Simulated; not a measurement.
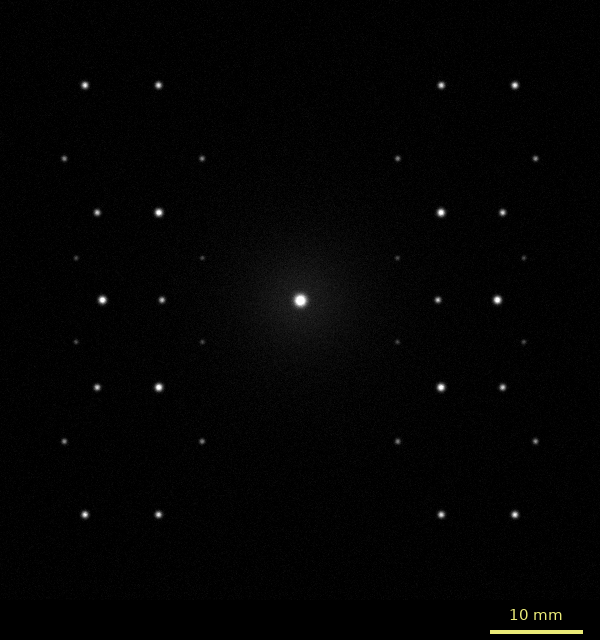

Simulated X-ray rotation photograph: Cu Kα radiation (λ = 1.5418 Å), cylindrical film of radius 28.65 mm unrolled, rotation axis vertical and normal to the beam, kinematic intensities without Lorentz or polarisation factors, the film spanning ±63° about the beam; spots down to d = 1.58 Å.

What lattice repeat along the rotation axis do the layer lines give?

Answer. The first layer line lies 4.6 mm from the equator, so tan ν = 0.161, sin ν = 0.159 and the period is λ/sin ν = 9.71 Å. Further lines follow at 9.6, 15.5, 23.6 mm.

The crystal is YSi2Os2, space group I4/mmm (No. 139), a = 4.170 Å, c = 9.707 Å. Structure: the end point of a relaxation with DFT, PAW plane waves, pbe.

About which axis was it rotated?

Answer. About [001], whose length in the conventional cell is 9.707 Å. The period alone comes close to that of [210] as well.

Run time: the run behind this (5 atoms in its input) took 40 s of wall time on 2 threads (processor not recorded). The command was `dft run input.yaml --threads 2 --pin off --max-ram 3584MiB --backend cpu --events-out ev --progress --plain --runs-dir out`. The program was a development build.
